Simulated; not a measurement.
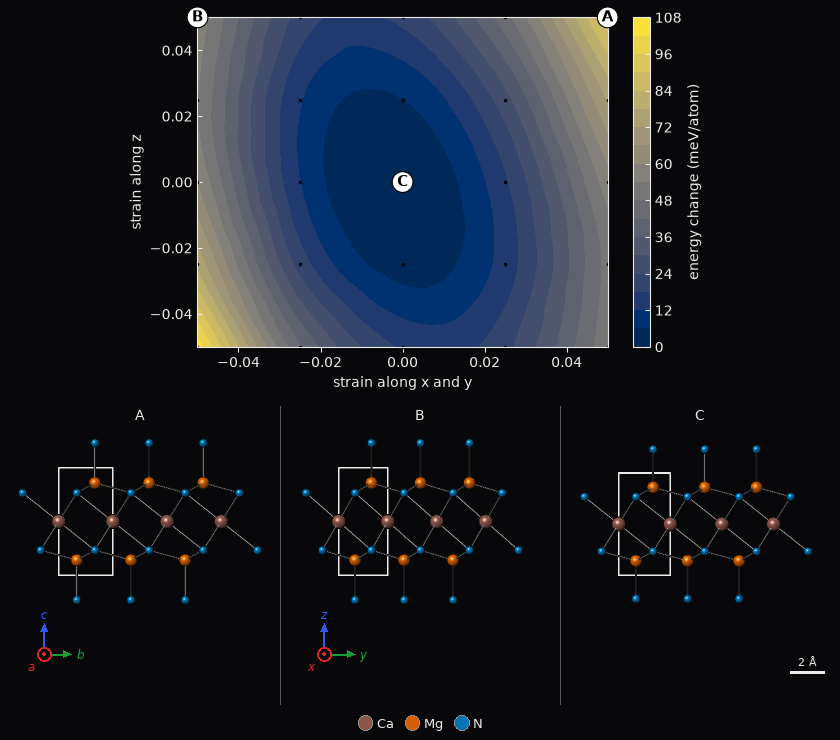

A scan of solid CaMg₂N₂ (P-3m1): the cell is strained equally along x and y and separately along z, with the atoms kept at their fractional coordinates. x, y and z are the Cartesian axes of the input. The map is interpolated between the computed points (dots). The lettered frames are marked on it. A ball-and-stick model of the cell of the calculation, repeated 2 × 3 × 1 with one cell outlined, seen along the a axis.

Theory: DFT PBEsol, scalar-relativistic, plane waves, PAW. Settings: plane-wave cutoff 420 eV; k-point mesh 9 × 9 × 6; occupations gaussian; smearing width 0.05 eV; no spin polarisation. Energies (free energies at the smearing named) are counted from the cell as listed in its source, which wasn't relaxed.

Q: Describe the energy landscape.

A: In pairs of (strain along x and y; strain along z): the lowest computed point lies at (0.000, 0.000) (0.0 meV/atom), the highest at (−0.050, −0.050) (105.3 meV/atom). The valley is tilted: raising the in-plane strain is made harder by raising the strain along z. Over the ranges scanned the energy rises more along the first axis, the in-plane strain. The pressure runs from −12.2 GPa at (0.050, 0.050) to 21.6 GPa at (−0.050, −0.050). The frames lie at A (0.050, 0.050): 94.0 meV/atom, B (−0.050, 0.050): 57.8 meV/atom, C (0.000, 0.000): 0.0 meV/atom.

Time and hardware: 25 of the runs behind this (PBEsol single point; inputs of 5 atoms) needed 1.5 to 2.6 s of wall time each (median 2 s), on one thread (processor not recorded). The program was a development build.
